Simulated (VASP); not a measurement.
```yaml
crystal:
  lattice:
    - [3.65189, 0.00000, 0.00000]
    - [0.00000, 11.38680, 0.00000]
    - [0.00000, 0.00000, 4.73987]
  atoms:
    - { symbol: As, position: [0.00000, 0.89544, 0.07354] }
    - { symbol: As, position: [0.50000, 0.39544, 0.07354] }
    - { symbol: As, position: [0.00000, 0.10456, 0.92646] }
    - { symbol: As, position: [0.50000, 0.60456, 0.92646] }
    - { symbol: As, position: [0.00000, 0.60456, 0.57354] }
    - { symbol: As, position: [0.50000, 0.10456, 0.57354] }
    - { symbol: As, position: [0.00000, 0.39544, 0.42646] }
    - { symbol: As, position: [0.50000, 0.89544, 0.42646] }
```

Space group Cmce; a cell that goes back to a database of computed crystals (as listed there, or changed since), not necessarily the ambient phase.

Level of theory: Kohn-Sham DFT of a periodic cell, PBEsol, VASP PAW PBE potentials, recommended in VASP.

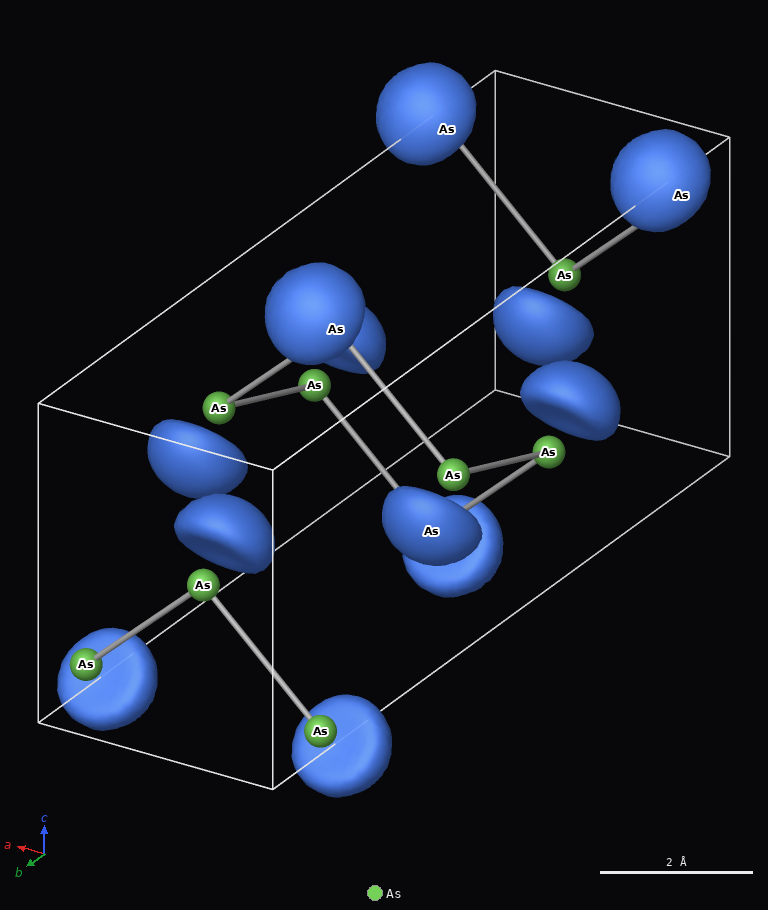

As. Isosurface of the electron localisation function at 0.9 (blue), seen at an oblique angle. Only the valence region is drawn (cores and ρ < 0.01 e/Å³ removed). Sticks mark near contacts.

### Where are the electrons localised?

The ELF exceeds this value in eight lobes on As, pointing away from the bonds (lone pairs), counted in one cell of 8 atoms. Regions shared between cells count once.

Values along some short contacts:
As–As (2.48 Å): the ELF peaks at about 0.85 between the atoms: a shared electron pair.

Cost: the PBEsol single point behind this (4 atoms in its input) took 3.5 min of wall time on one MPI rank of Intel Xeon 6975P-C (Granite Rapids). Launch command: `mpirun -np 1 vasp_std > vasp.out`. The host was shared with other jobs.
